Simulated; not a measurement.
## ZnO: a failed or faulty run and its cure

System: ZnO (P6₃mc, 4 atoms in the cell).
Method of run A: DFT, PBE, plane waves, PAW, Ueff = -5 eV on Zn p, no spin polarisation.

The structure derives from a Materials Project entry. Some settings of this run were made unusual or wrong on purpose. Text and figures count atoms from 1; the logs count them from 0 in places.

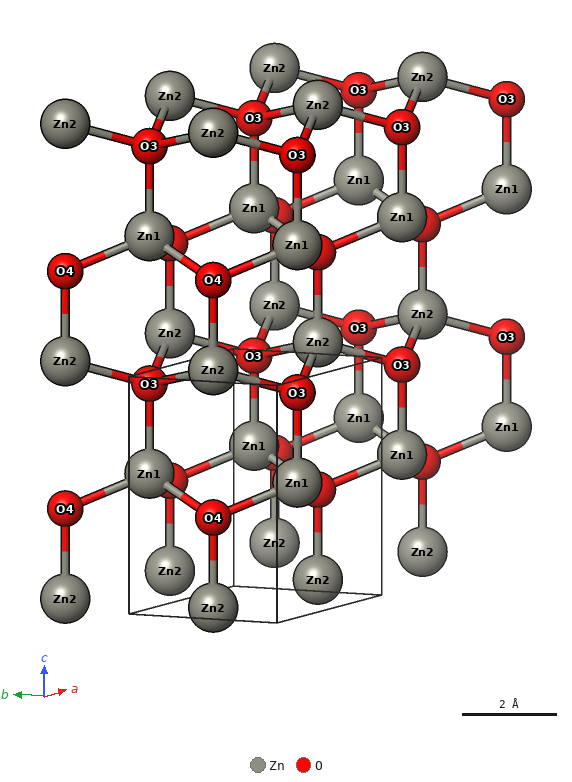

**Figure 1.** The starting structure (ball-and-stick view of the cell of the calculation, repeated 3 × 2 × 2, seen at an oblique angle; atoms are numbered from 1 in the order of the input). Near neighbours in the crystal (not all of them lie inside the picture): Zn has 4 O at 1.97 to 1.98 Å; O has 4 Zn at 1.97 to 1.98 Å.

## Input file, run A
```yaml
crystal:
  lattice:
    - [3.2373510235, 0.0, 0.0]
    - [-1.6186755117, 2.8036282273, 0.0]
    - [0.0, 0.0, 5.2220613]
  atoms:
    - { symbol: Zn, position: [0.66666667, 0.33333333, 0.5005917] }
    - { symbol: Zn, position: [0.33333333, 0.66666667, 0.0005917] }
    - { symbol: O, position: [0.66666667, 0.33333333, 0.8797183] }
    - { symbol: O, position: [0.33333333, 0.66666667, 0.3797183] }
basis:
  ecutwfc: 420
kpoints:
  mp_grid: { grid: [9, 9, 6] }
hamiltonian:
  xc: pbe
  hubbard: { sites: [{ species: Zn, l: p, u_eff: -5.0 }] }
scf:
  occupations: { method: gaussian, width: 0.02 }
  max_iter: 100
output:
  forces: true
  eigenvalues: true
  stress: true
relax:
  adjacent_minimum: "off"
  f_tol: 0.005
  max_steps: 80
  cell: { stress_tol: 0.05 }
```

Command:
```bash
dft run input.yaml --threads 8 --pin off --max-ram 16384MiB --backend cpu --events-out ev --progress --plain --runs-dir out
```

Hardware: 8 threads of Arm Neoverse V1, 24 GiB of memory available, shared host.

## Output, shortened to warnings, some set-up lines, iterations and results (run A)
```
Basis set: ecut = 420 eV, 941 PW (Γ), exchange–correlation on 48×48×72 points (8 copies of the dense FFT grid, shifted against one another)
Symmetry: 12 space group operations
k-points: 48 of 486 (time reversal used)
Initial density: superposition of atomic densities (chi_scale 0.1, normalization cell, long waves of neutral atoms under a Hubbard term (reshape's long-wave potential 0.00 eV rms, cloud 1.88 Å wide))
[...]
SCF iter   1: F=—  HF=-7779.681298 eV  |F-HF|=—  |Δ(HF+E_count)|=         —  Δρ=1.10e-1  dr2=3.19e0  ethr=3.10e-3  ⟨swp⟩=5.6  Hψ=4464  notcnv=0
SCF iter   2: F=—  HF=-7778.099470 eV  |F-HF|=—  |Δ(HF+E_count)|=    1.58e0  Δρ=2.51e-2  dr2=2.93e-1  ethr=3.10e-3  ⟨swp⟩=2.1  Hψ=2407  notcnv=0
SCF iter   3: F=—  HF=-7777.808793 eV  |F-HF|=—  |Δ(HF+E_count)|=   2.91e-1  Δρ=2.14e-2  dr2=1.51e-1  ethr=8.13e-4  ⟨swp⟩=2.0  Hψ=2398  notcnv=0
SCF iter   4: F=—  HF=-7777.726961 eV  |F-HF|=—  |Δ(HF+E_count)|=   8.18e-2  Δρ=7.68e-3  dr2=1.20e-2  ethr=4.19e-4  ⟨swp⟩=2.2  Hψ=2020  notcnv=0
SCF iter   5: F=—  HF=-7777.731162 eV  |F-HF|=—  |Δ(HF+E_count)|=   4.20e-3  Δρ=2.72e-3  dr2=4.42e-3  ethr=3.32e-5  ⟨swp⟩=2.0  Hψ=2390  notcnv=0
[... 48 lines ...]
SCF iter   5: F=—  HF=-7777.744225 eV  |F-HF|=—  |Δ(HF+E_count)|=   5.15e-8  Δρ=1.60e-6  dr2=1.04e-9  ethr=3.59e-12  ⟨swp⟩=2.0  Hψ=1902  notcnv=0
SCF iter   6: F=—  HF=-7777.744225 eV  |F-HF|=—  |Δ(HF+E_count)|=  3.33e-10  Δρ=5.23e-7  dr2=1.02e-10  ethr=2.89e-12  ⟨swp⟩=2.1  Hψ=1812  notcnv=0
SCF iter   7: F=-7777.744225 eV  HF=-7777.744225 eV  |F-HF|=2.73e-12  |Δ(HF+E_count)|=  2.86e-10  Δρ=1.46e-7  dr2=8.68e-12  ethr=1.00e-12  ⟨swp⟩=4.6  Hψ=3924  notcnv=0
SCF 7 converged in 7 iterations: F = -7777.744225 eV  dr2 = 8.68e-12
relax step   7: F+E_penalty+E_count = -7777.74422516 eV  Δ(F+E_penalty+E_count) = -2.209e-4 eV  max|allowed force component| = 3.115e-5 eV/Å  Δτ_max = 0.0000 Å  P = +0.006 …
basis re-selected at this cell: Δ(F+E_penalty+E_count) = -2.209e-4 eV, ΔP = +0.002 GPa vs the last step (what re-selecting the basis moved, of the pressure what is left beyond the Pulay correction that the steps carried, after the strain that the cell walked since its last selection, with what the …
SCF converged after 7 iterations
Free energy (F): -7777.744225 eV
Harris-Foulkes:  -7777.744225 eV  (|F-HF|=2.73e-12)
Internal energy: -7777.744225 eV  (E = F + TS)
E sigma→0 (E₀):  -7777.744225 eV
Fermi energy:    7.074897 eV
--- Per-component energies (eV) ---
  E_band       = 46.788238
  E_kinetic    = 607.072601
  E_local      = -4015.719025  (includes V_loc(G=0)·N_el)
  E_nonlocal   = 1333.199545
  E_hartree    = 1645.430066
  E_xc         = -418.742028
  E_vxc        = -288.337761  (∫ρ·V_xc dr)
  E_hubbard    = -4.247495  (on-site DFT+U / exact-exchange correction)
  E_vhub       = -3.372991  (the Hubbard potential's part of the band-sum identity)
  E_paw        = -3978.802394  (= ΣΔE_a)
  E_vpaw       = -876.918387  (= ΣTr[D̂ρ^β])
  E_aug_tail   = 0.004148  (compensation charges beyond the density's cutoff)
  E_ewald      = -2945.939644
  E_smearing   = -0.000000  (= −TS)
  E_closure    = 0.000000  (closes the sum)
  Σ components = -7777.744225   (vs F -7777.744225, Δ=0.00e0)
--- Forces (eV/Å), atoms counted from 1 ---
  atom   1  Zn    -0.00000000     0.00000000    -0.00003041
  atom   2  Zn     0.00000000    -0.00000000    -0.00003041
  atom   3  O      0.00000000    -0.00000000     0.00003188
  atom   4  O     -0.00000000     0.00000000     0.00003188
  max |Σ_I F_I| component: 2.95e-6 eV/Å
--- Stress (GPa, compression-positive) ---
        0.000630      -0.000000       0.000000
       -0.000000       0.000630      -0.000000
        0.000000      -0.000000       0.018226
  P = ⅓ Tr σ = 0.0065 GPa (0.065 kbar)
Occupation matrices written to [file]
--- Relaxed structure (5 steps of the walk, 5 accepted, 2 SCFs on fresh bases) ---
  F+E_penalty+E_count = -7777.74422516 eV   max|allowed force component| = 3.115e-5 eV/Å   (the final SCF, on the basis selected at the relaxed cell)
  cell:  # Å, volume = 48.4319 Å³
    - [3.2515415831016856, -2.899410507832039e-11, 3.600476942469785e-35]
    - [-1.6257707915257333, 2.815917612442027, -4.158203218943394e-34]
[...]
```

Diagnose this run and give a change of the input that cures it.

Answer. The input was spoiled on purpose: an enormous or negative U (`hamiltonian.hubbard`). Such a U lies far outside the physical range. The run converged all the same; its numbers are those of the faulty input and shouldn't be used.

A run of the same system that converges differs from this input as follows (lines with − go, lines with + come):
```diff
-  hubbard: { sites: [{ species: Zn, l: p, u_eff: -5.0 }] }
-  max_iter: 100
```

## Output, shortened to warnings, some set-up lines, iterations and results (run B)
```
Basis set: ecut = 420 eV, 941 PW (Γ), exchange–correlation on 48×48×72 points (8 copies of the dense FFT grid, shifted against one another)
Symmetry: 12 space group operations
k-points: 48 of 486 (time reversal used)
Initial density: superposition of atomic densities (neutral atoms: chi_scale 0, normalization atom), corrected by the library's trained network
[...]
SCF iter   1: F=—  HF=-7773.659812 eV  |F-HF|=—  |Δ(HF+E_count)|=         —  Δρ=6.66e-4  dr2=6.24e-5  ethr=1.77e-3  ⟨swp⟩=6.0  Hψ=4811  notcnv=0
SCF iter   2: F=—  HF=-7773.660989 eV  |F-HF|=—  |Δ(HF+E_count)|=   1.18e-3  Δρ=4.05e-4  dr2=2.60e-5  ethr=1.73e-7  ⟨swp⟩=2.8  Hψ=2725  notcnv=0
SCF iter   3: F=—  HF=-7773.661072 eV  |F-HF|=—  |Δ(HF+E_count)|=   8.29e-5  Δρ=2.28e-4  dr2=1.09e-5  ethr=7.22e-8  ⟨swp⟩=2.0  Hψ=1820  notcnv=0
SCF iter   4: F=—  HF=-7773.661114 eV  |F-HF|=—  |Δ(HF+E_count)|=   4.23e-5  Δρ=7.47e-5  dr2=1.94e-6  ethr=3.04e-8  ⟨swp⟩=2.0  Hψ=1894  notcnv=0
SCF iter   5: F=—  HF=-7773.661115 eV  |F-HF|=—  |Δ(HF+E_count)|=   2.48e-7  Δρ=1.99e-5  dr2=1.52e-7  ethr=5.39e-9  ⟨swp⟩=2.1  Hψ=1847  notcnv=0
[... 51 lines ...]
SCF iter   5: F=—  HF=-7773.693041 eV  |F-HF|=—  |Δ(HF+E_count)|=  6.89e-10  Δρ=7.93e-7  dr2=3.67e-10  ethr=1.82e-12  ⟨swp⟩=2.0  Hψ=1822  notcnv=0
SCF iter   6: F=—  HF=-7773.693041 eV  |F-HF|=—  |Δ(HF+E_count)|=  5.55e-10  Δρ=5.45e-7  dr2=1.02e-10  ethr=1.02e-12  ⟨swp⟩=2.0  Hψ=1907  notcnv=0
SCF iter   7: F=-7773.693041 eV  HF=-7773.693041 eV  |F-HF|=7.28e-12  |Δ(HF+E_count)|=  4.55e-11  Δρ=1.34e-7  dr2=5.93e-12  ethr=1.00e-12  ⟨swp⟩=4.1  Hψ=3817  notcnv=0
SCF 8 converged in 7 iterations: F = -7773.693041 eV  dr2 = 5.93e-12
relax step   8: F+E_penalty+E_count = -7773.69304059 eV  Δ(F+E_penalty+E_count) = -5.082e-4 eV  max|allowed force component| = 3.829e-4 eV/Å  Δτ_max = 0.0000 Å  P = +0.019 …
basis re-selected at this cell: Δ(F+E_penalty+E_count) = -5.082e-4 eV, ΔP = +0.006 GPa vs the last step (what re-selecting the basis moved, of the pressure what is left beyond the Pulay correction that the steps carried, after the strain that the cell walked since its last selection, with what the …
SCF converged after 7 iterations
Free energy (F): -7773.693041 eV
Harris-Foulkes:  -7773.693041 eV  (|F-HF|=7.28e-12)
Internal energy: -7773.693041 eV  (E = F + TS)
E sigma→0 (E₀):  -7773.693041 eV
Fermi energy:    7.082104 eV
--- Per-component energies (eV) ---
  E_band       = 50.943307
  E_kinetic    = 610.043395
  E_local      = -4055.909997  (includes V_loc(G=0)·N_el)
  E_nonlocal   = 1335.260525
  E_hartree    = 1665.235381
  E_xc         = -419.301988
  E_vxc        = -288.964588  (∫ρ·V_xc dr)
  E_paw        = -3980.687592  (= ΣΔE_a)
  E_vpaw       = -879.960991  (= ΣTr[D̂ρ^β])
  E_aug_tail   = 0.004160  (compensation charges beyond the density's cutoff)
  E_ewald      = -2928.336925
  E_smearing   = -0.000000  (= −TS)
  E_closure    = 0.000000  (closes the sum)
  Σ components = -7773.693041   (vs F -7773.693041, Δ=0.00e0)
--- Forces (eV/Å), atoms counted from 1 ---
  atom   1  Zn    -0.00000000     0.00000000     0.00038365
  atom   2  Zn     0.00000000    -0.00000000     0.00038365
  atom   3  O     -0.00000000    -0.00000000    -0.00038210
  atom   4  O      0.00000000     0.00000000    -0.00038210
  max |Σ_I F_I| component: 3.09e-6 eV/Å
--- Stress (GPa, compression-positive) ---
        0.017690      -0.000000       0.000000
       -0.000000       0.017690       0.000000
        0.000000       0.000000       0.021031
  P = ⅓ Tr σ = 0.0188 GPa (0.188 kbar)
--- Relaxed structure (6 steps of the walk, 6 accepted, 2 SCFs on fresh bases) ---
  F+E_penalty+E_count = -7773.69304059 eV   max|allowed force component| = 3.829e-4 eV/Å   (the final SCF, on the basis selected at the relaxed cell)
  cell:  # Å, volume = 49.2984 Å³
    - [3.279387443002763, -2.924240763747111e-11, -1.033707101665424e-33]
    - [-1.639693721476057, 2.840032834506707, 9.395946580131958e-34]
    - [-4.631771774786787e-33, 7.874011091287665e-34, 5.293177651325822]
  atoms:
    - { symbol: Zn, position: [0.6666666666666666, 0.33333333333333326, 0.5006021986140067] }
[...]
```

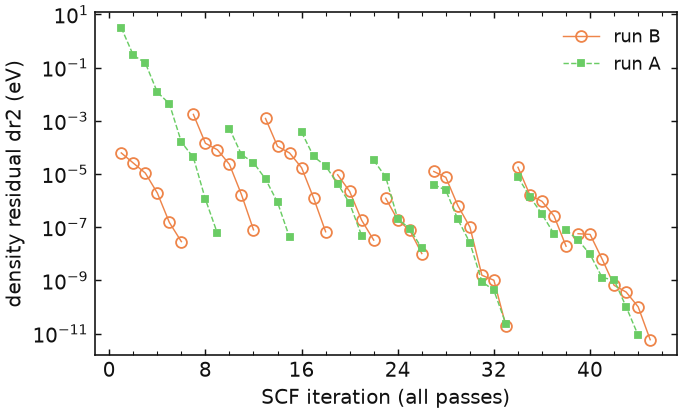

**Figure 2.** Convergence of the two runs: density residual dr2 against the SCF iteration. A break in a curve parts two SCF passes. Run B takes 45 iterations in all, and run A takes 44.

## The two runs side by side

```tsv
quantity	run A	run B
outcome	converged	converged
free energy per atom (eV)	−1944.4361	−1943.4233
gap on the mesh (eV)	1.00	0.74
pressure (GPa)	0.01	0.02
volume per atom (Å³)	12.11	12.32
largest force (eV/Å)	0.000	0.000
SCF iterations	44	45
irreducible k-points	48	48
wall time (shared host)	7.6 s	7.3 s
```

The total energies belong to different models, so their difference says nothing on which is more stable or more accurate. The gap on the mesh goes from 1.00 to 0.74 eV. The volume per atom goes from 12.11 to 12.32 Å³. The SCF takes 45 iterations over all geometry steps against 44. The two runs start from different initial densities, which also moves the count.
